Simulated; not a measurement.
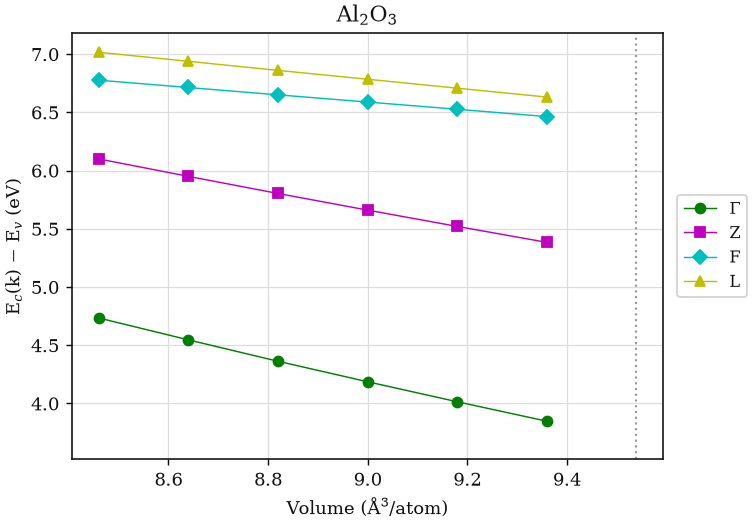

Lowest conduction level at each named k point, counted from the valence-band top at Γ. In reduced coordinates of the cell that was run, Z is (0.5, 0.5, 0.5), F is (0.5, 0.5, 0) and L is (0.5, 0, 0). One run is left out (dotted line).

System: Al2O3, space group R3m (No. 160), 5 atoms in the primitive cell. The cell is scaled at fixed shape and fractional positions. At 9.00 Å³/atom, a = 3.002 Å, c = 17.300 Å (hexagonal axes). PBEsol, all-electron LAPW, no spin polarisation, no spin-orbit coupling, 10×10×10 k mesh, Fermi-Dirac smearing of 0.05 eV.

```
      volume  Γ (eV)  Z (eV)  F (eV)  L (eV)  pressure (GPa)
8.46 Å³/atom    4.74    6.10    6.78    7.02            19.0
8.64 Å³/atom    4.55    5.95    6.71    6.94            13.0
8.82 Å³/atom    4.36    5.80    6.65    6.86             7.5
9.00 Å³/atom    4.19    5.66    6.59    6.79             2.6
9.18 Å³/atom    4.01    5.52    6.53    6.71            −1.8
9.36 Å³/atom    3.85    5.38    6.46    6.63            −5.9
```

### What does the missing run, at 9.54 Å³/atom, give?

Fits through the other points against the logarithm of the volume give 3.68 eV at Γ, 5.25 eV at Z, 6.41 eV at F and 6.56 eV at L (straight lines). The run itself gives 3.69, 5.25, 6.40 and 6.56 eV, within 0.01 eV of the estimates.

### What are the deformation potentials dE/d ln V?

Straight lines against ln V have slopes of −8.7 eV at Γ, −7.1 eV at Z, −3.1 eV at F and −3.8 eV at L.

LDA, GGA and most meta-GGA functionals understate gaps. The usual form of Al2O3 is corundum.

Run times: 7 timed runs behind this (PBEsol single point; inputs of 5 atoms) took 23 to 29 s of wall time each (median 26 s), on 4 threads of Intel Xeon 6975P-C (Granite Rapids). Launch command: `dft run input.yaml --threads 4 --pin off --max-ram 12288MiB --backend cpu --events-out ev --progress --plain --runs-dir out`. The hosts were shared with other jobs. The program was a development build.
